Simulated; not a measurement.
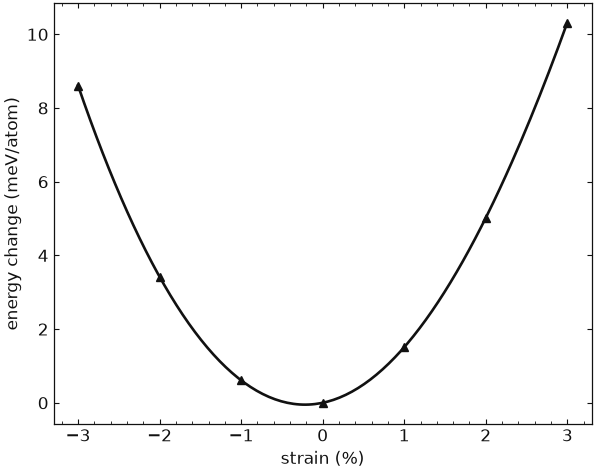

Plotted: energy change against strain.

Calculation: energy, stress and cell of a relaxed crystal along a series of strains, atoms and what the cell freedom names relaxed within the symmetry; stress is positive in compression; plane waves with PAW datasets, Γ-centred k mesh; energies extrapolated to zero smearing. Level: PBEsol, no spin polarisation.

Question: For which of these solids was it computed?
A. Ti₂O, P-3m1 (No. 164), 11.9 Å³/atom, strain kind isotropic
B. Cu₂O, Pn-3m (No. 224), 12.5 Å³/atom, strain kind uniaxial a
C. Au, Fm-3m (No. 225), 17.0 Å³/atom, strain kind clamped c

Answer: C, Au: energy change from 0.00 meV/atom to 10.32 meV/atom. The others give: Ti₂O, energy change from 0.00 meV/atom to 65.49 meV/atom; Cu₂O, energy change from 0.00 meV/atom to 0.92 meV/atom.

For Au, limits of the calculation: given cell holds a small stress on this mesh.

For Cu₂O, limits of the calculation: a crossing between the sampled k points may be missed.

For Ti₂O, limits of the calculation: no spin polarisation, a magnetic state may lie lower.

Wall times: PBEsol single point (9 runs, 2 to 6 atoms), 10 to 28 s each; PBEsol relaxation (6 runs, 3 atoms), 64 to 74 s each; PBEsol cell relaxation (6 runs, 6 atoms), 2.1 to 2.6 min each. They ran on one thread of Arm Neoverse V1 or Arm Neoverse V2. This isn't a like-for-like benchmark. The hosts were shared, so the times are rough. The program was a development build.
